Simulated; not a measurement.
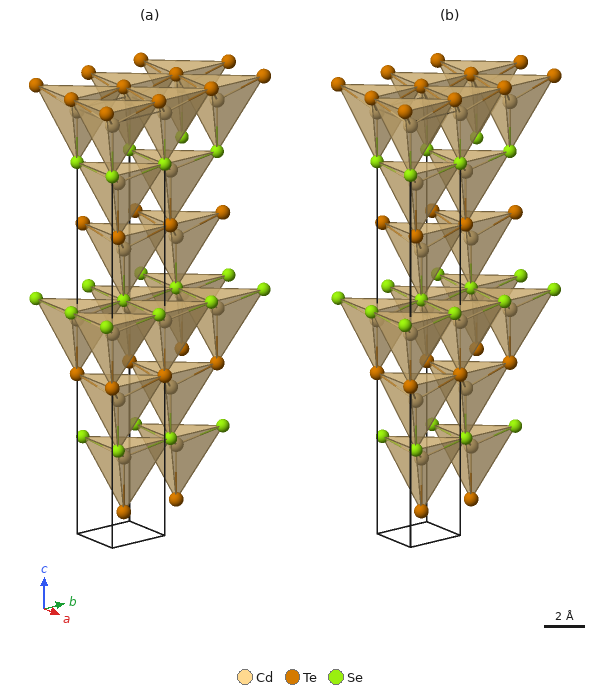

Left: solid Cd2TeSe (built on the database structure type) at its r2SCAN-relaxed geometry. Right: the same structure after one change, at the same scale. The picture is a polyhedral view of the conventional cell (3 times the calculation's cell), repeated 1 × 2 × 1 with one cell outlined, seen slightly off an axis. Lengths and directions refer to the drawn axes.

Method: DFT, r2SCAN, plane waves, PAW. Set-up: plane-wave cutoff 500 eV; k-point mesh 6 × 6 × 6; occupations fixed; no spin polarisation.

**What was changed?**

The cell is strained by 0.0 % along c and −5.1 % across it (volume −10.0 %). The atoms were relaxed with r2SCAN under that strain, and this is a single point on that geometry.

**How do the computed properties respond?**

Among the bonded contacts that change: Cd–Se 2.708 → 2.604 Å, Cd–Te 2.838 → 2.745 Å, Cd–Se 2.653 → 2.570 Å, Cd–Te 2.799 → 2.719 Å. The space group stays R3m (No. 160). Energy change: +59.4 meV per atom. Pressure: 0.0 GPa before, 5.8 GPa after. The principal stresses (compression positive) are 4.5 GPa along c and 6.5 GPa across it. The forces stay under 0.01 eV/Å. The band gap goes from 0.64 to 0.65 eV.

Cost: of two timed runs behind this (r2SCAN single point; inputs of 4 atoms), the shorter needed 3.6 s of wall time and the longer 3.8 s, on 4 threads of AMD EPYC 9R45 (Zen 5). Launch command: `dft run input.yaml --threads 4 --pin off --max-ram 4608MiB --backend cpu --events-out ev --progress --plain --runs-dir out`. The hosts were shared, and the program was a development build.
